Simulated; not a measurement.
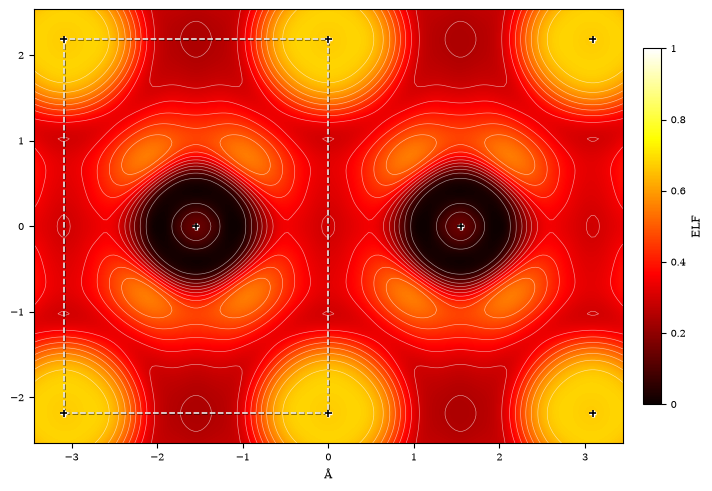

The ELF on a plane through atoms (crosses mark nuclei in the plane).

The calculation used Kohn-Sham DFT of a periodic cell, LDA, built-in PAW.

Candidates:
A. AlPt, a = 3.09 Å, b = 3.09 Å, c = 3.09 Å, α = 90.00°, β = 90.00°, γ = 90.00°. Space group Pm-3m; a cell that goes back to a database of computed crystals (as listed there, or changed since), not necessarily the ambient phase; computed pressure about −10 GPa in this cell.
B. MoP, a = 3.22 Å, b = 3.22 Å, c = 3.19 Å, α = 90.00°, β = 90.00°, γ = 120.00°. Space group P-6m2; computed pressure about −7 GPa in this cell.

**Which candidate gave the map?**

Candidate A: AlPt on the (101̄) plane of the conventional cell, which holds Pt and Al. Al–Pt (2.68 Å): the ELF is about 0.45 at the midpoint.

Timing: of two timed runs behind this (inputs of 2 atoms), the shorter took 0.54 s of wall time and the longer 3.6 s, on 2 threads of Arm Neoverse V2 or Intel Xeon 6975P-C (Granite Rapids). The hosts were shared, and the program was a development build.
